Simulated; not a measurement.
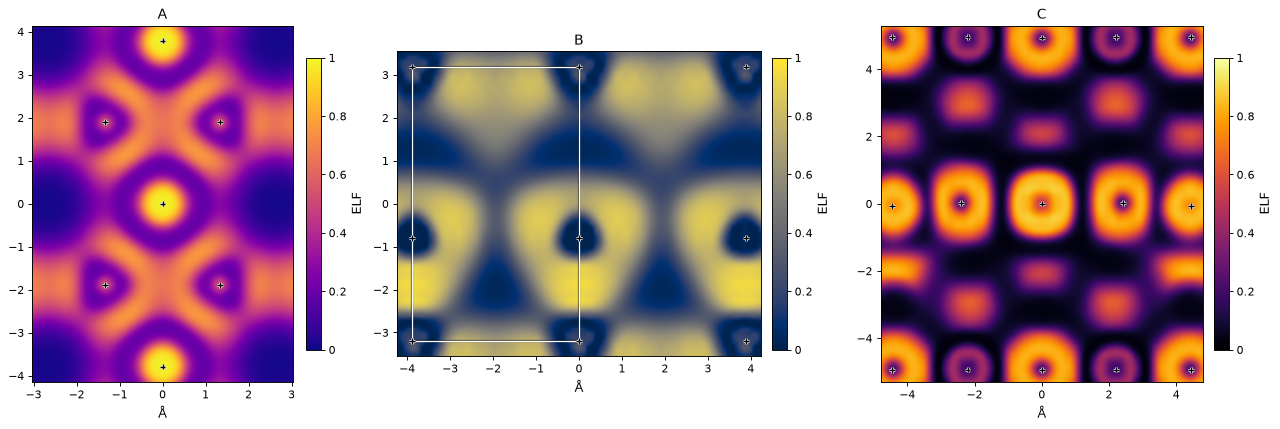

The ELF of 3 systems, each on a plane through atoms (crosses mark nuclei in the plane).

Computed with DFT PBE, scalar-relativistic, plane waves, PAW.

System 1: CoSi$_{2}$, the (011) plane of the conventional cell. Space group Fm-3m; computed without spin polarisation.

System 2: KHfMg$_{14}$O$_{15}$, the (101̄) plane of the conventional cell. Space group Pmm2; a structure from a database of computed crystals, not necessarily the ambient phase; changed on purpose from its base cell (functional PBE, strained and moved within the space group); not relaxed (largest force 0.4 eV/Å); computed pressure about −6 GPa in this cell; computed without spin polarisation.

System 3: AlP, the (100) plane of the conventional cell. Space group P6₃mc; a cell that goes back to a database of computed crystals (as listed there, or changed since), not necessarily the ambient phase.

```xyz
4
Lattice="3.8876 0.0000 0.0000 -1.9438 3.3668 0.0000 0.0000 0.0000 6.3808" Properties=species:S:1:pos:R:3 pbc="T T T"
Al    0.0000    2.2445    0.0003
Al    1.9438    1.1222    3.1907
P     0.0000    2.2445    2.3925
P     1.9438    1.1222    5.5829
```

Match each panel to its system.

Panel A is system 1, CoSi$_{2}$: the plane holds Co and Si. Co–Si (2.32 Å): the ELF peaks at about 0.75 in the valence shell of Si, 0.9 Å from its nucleus, and is about 0.50 at the midpoint. Panel B is system 3, AlP: the plane holds Al and P. Al–P (2.39 Å): the ELF peaks at about 0.95 between the atoms, as expected for a covalent bond. Panel C is system 2, KHfMg$_{14}$O$_{15}$: the plane holds K, Mg, Hf and O. Hf–O (2.04 Å): the ELF peaks at about 0.85 in the valence shell of O, 0.6 Å from its nucleus, and drops to about 0.20 between the two atoms (no localised pair shows between them).

Wall-clock times: PBE cell relaxation (2 runs, 3 to 4 atoms), 10 to 20 s each on 1 to 2 threads; PBE single point (31 atoms), 5 min on 4 threads. They ran on various Arm Neoverse and Intel Xeon processors. Launch command of the longest: `dft run input.yaml --threads 4 --pin off --max-ram 7168MiB --backend cpu --events-out ev --progress --plain --runs-dir out`. This isn't a like-for-like benchmark. The hosts were shared, and the program was a development build.
